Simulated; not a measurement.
Start from this file.

```yaml
crystal:
  lattice:
    - [4.00416, 0.00000, 0.00000]
    - [-2.00208, 3.46771, 0.00000]
    - [0.00000, 0.00000, 13.14505]
  atoms:
    - { symbol: Ge, position: [0.00000, 0.00000, 0.40681] }
    - { symbol: Ge, position: [0.00000, 0.00000, 0.59319] }
    - { symbol: Ge, position: [0.00000, 0.00000, 0.90681] }
    - { symbol: Ge, position: [0.00000, 0.00000, 0.09319] }
    - { symbol: Ge, position: [0.33333, 0.66667, 0.34414] }
    - { symbol: Ge, position: [0.66667, 0.33333, 0.65586] }
    - { symbol: Ge, position: [0.66667, 0.33333, 0.84414] }
    - { symbol: Ge, position: [0.33333, 0.66667, 0.15586] }
```

> Say what kind of structure these coordinates give.

The element is germanium. The symmetry is that of P6_3/mmc (No. 194), on a primitive hexagonal lattice. The cell holds eight atoms. Each Ge atom is coordinated by four Ge in a tetrahedral arrangement at 2.45 to 2.47 Å. The bonds build a three-dimensional framework.

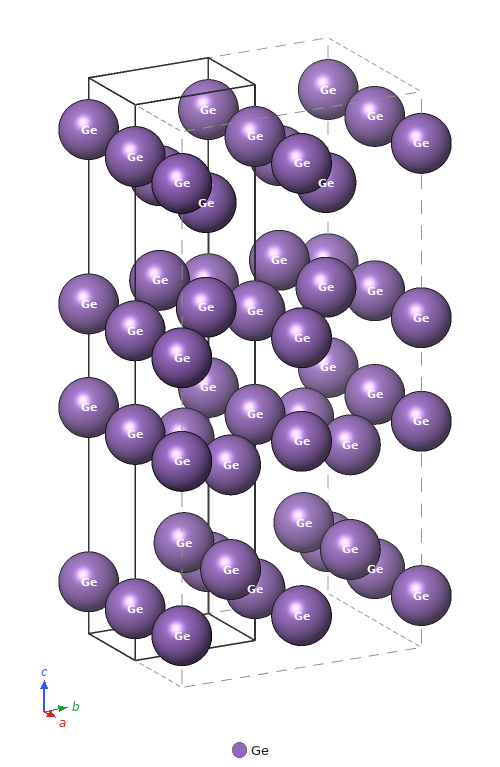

Shown here is a spheres-only view of the crystal, taken slightly off an axis. The solid box is one conventional unit cell, and 2×2×1 cells are shown. Colours: germanium purple.

Starting structure: a structure listed in the Materials Project. Earlier steps of the study, as a rule a relaxation of our own, may have changed the cell and positions, so they can lie some per cent off the listed ones. A calculation with the program used it as input.

Cost: a run of the PBEsol single point behind this (8 atoms in its input) took 59 s of wall time on 2 threads of Intel Xeon at 2.5 GHz (Skylake/Cascade Lake), with a peak memory of 0.79 GiB. Command: `dft run input.yaml --threads 2 --pin off --max-ram 5120MiB --backend cpu --events-out ev --progress --plain --runs-dir out`. The host was shared, so the time is rough. The program was a development build.
